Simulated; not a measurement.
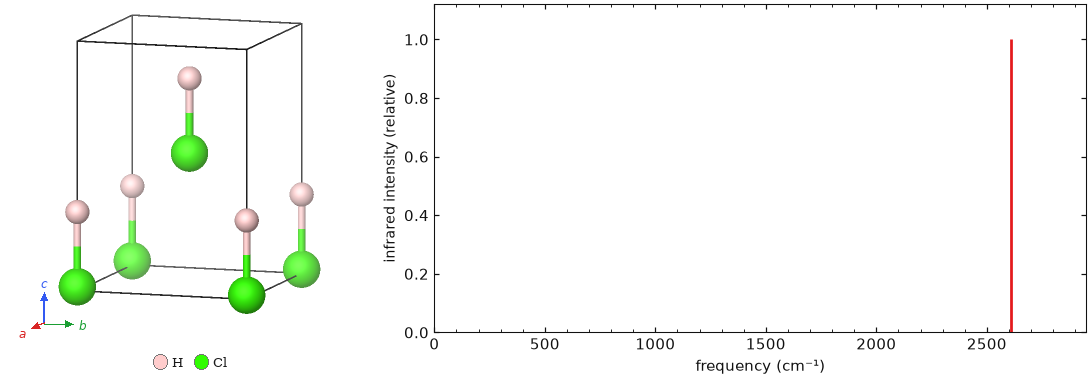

The plot gives the computed infrared spectrum of the zone-centre phonons for HCl, space group I4mm (No. 107). The spectrum is scaled to its strongest line. These are zero-field (TO) frequencies; inactive modes don't show. Modes with imaginary frequency are left out of the spectrum. The conventional cell is drawn beside the plot.

Starting cell:
```yaml
crystal:
  lattice:
    - [-1.53935, 1.53935, 2.18487]
    - [1.53935, -1.53935, 2.18487]
    - [1.53935, 1.53935, -2.18487]
  atoms:
    - { symbol: H, position: [0.68441, 0.68441, 0.00000] }
    - { symbol: Cl, position: [0.98359, 0.98359, 0.00000] }
```

Calculation: infrared-active and silent optical phonons at the zone centre of an insulator with atoms at rest in the given cell, intensity summed over the level, zero macroscopic field, imaginary frequencies are negative; PAW. Level: PBEsol, no spin polarisation.

wave cutoff 420 eV; k mesh 8×8×8; occupations fixed; pressure 22 GPa.

Question: Which are the strongest infrared lines?

Answer: The strongest infrared line is at 2607.3 cm⁻¹, the only infrared-active level among the modes of real frequency.

Limits of the calculation: coarse k mesh.

The PBEsol phonon run behind this took 25 s of wall time on one thread (processor not recorded). The program was a development build.
